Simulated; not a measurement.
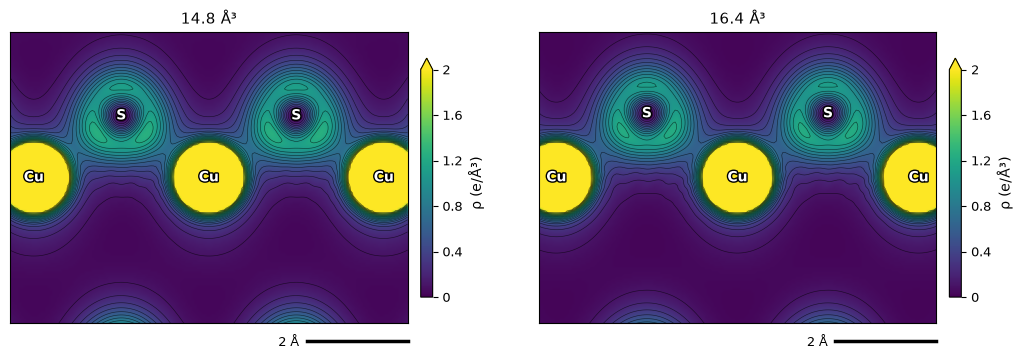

CuS. The valence charge density (pseudo) of cells scaled evenly to different volumes (given per atom above each panel), on the (101̄) plane of each (indices in the axes of the cell below), at one length scale and on one colour scale.

A structure from a database of computed crystals, not necessarily the ambient phase.

Level of theory: Kohn-Sham DFT of a periodic cell, r2SCAN, built-in PAW.

In a PAW calculation such maps are meaningful between the atoms, not at the nuclei.

The largest cell:

```
Cu S
1.0
     0.00000    2.54241    2.54241
     2.54241    0.00000    2.54241
     2.54241    2.54241    0.00000
Cu S
1 1
Cartesian
  3.8136 3.8136 3.8136
  0.0000 0.0000 0.0000
```

| volume (Å³/atom) | Cu–S contact in the plane (Å) | ρ at its midpoint (e/Å³) | pressure (GPa) | 
| --- | --- | --- | --- |
| 14.82 | 2.127 | 0.742 | 20.0 | 
| 15.79 | 2.173 | ? | ? | 
| 16.43 | 2.202 | 0.648 | 5.0 | 

**What values belong in the row with question marks?**

Over the known rows ln ρ falls by 1.81 per Å of Cu–S distance (the line through the two), which gives 0.683 e/Å³ at 2.173 Å; the calculation gives 0.683 e/Å³. For the pressure, a straight line in volume between the neighbouring rows gives 11.0 GPa; the calculation gives 10.0, lower because pressure rises ever faster on compression.

Timing: 3 timed runs behind this (r2SCAN cell relaxation; inputs of 2 atoms) took 18 to 25 s of wall time each, on 2 threads of Arm Neoverse V1. Launch command: `dft run input.yaml --threads 2 --pin off --max-ram 5632MiB --backend cpu --events-out ev --progress --plain --runs-dir out`. The hosts were shared, so the times are rough. The program was a development build.
